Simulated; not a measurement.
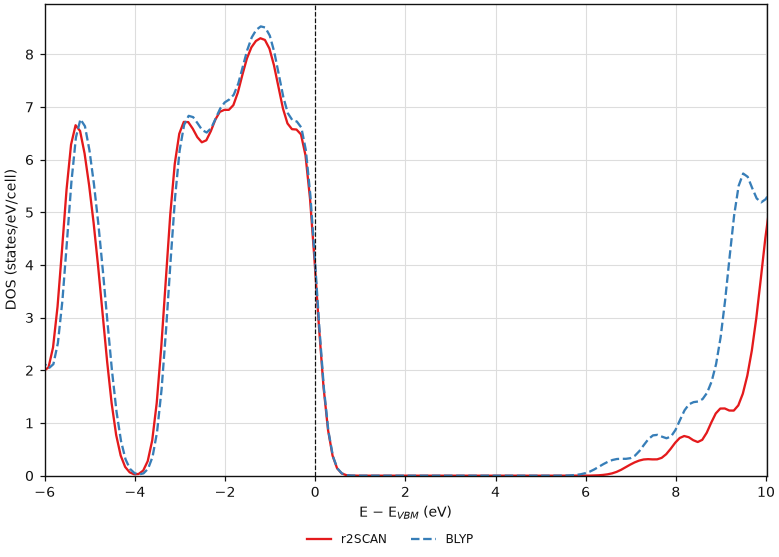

Total densities of states of SiO₂, space group P3_221, 9 atoms in the cell (a = 4.917 Å, c = 5.432 Å (hexagonal axes)), by two methods on the same cell. The DOS curves are built from the levels of the k mesh with Gaussians 0.55 eV wide, which also blur the band edges; ripples of that width can come from the mesh. Each is counted from its own valence-band top.

> What changes from one method to the other?

r2SCAN gives a gap of 6.60 eV and BLYP gives a gap of 6.01 eV.

Settings. r2SCAN: built-in PAW, no spin polarisation, no spin-orbit coupling, 6×6×5 k mesh, 500 eV cutoff, Fermi-Dirac smearing of 0.05 eV. BLYP: built-in PAW, no spin polarisation, no spin-orbit coupling, 6×6×5 k mesh, 420 eV cutoff, Fermi-Dirac smearing of 0.05 eV.

Gaps are the smallest over all k points computed. The cell is at 0 GPa in r2SCAN and 7 GPa in BLYP. The PAW data sets were made with another functional. LDA, GGA and most meta-GGA functionals understate gaps.

Wall time of the runs with 9 atoms in the input: BLYP band structure, 12 s on 4 threads of Arm Neoverse V2; r2SCAN band structure, 34 s on 4 threads of Arm Neoverse V1. The times give a sense of scale, and aren't a controlled comparison. The hosts were shared, and the program was a development build.
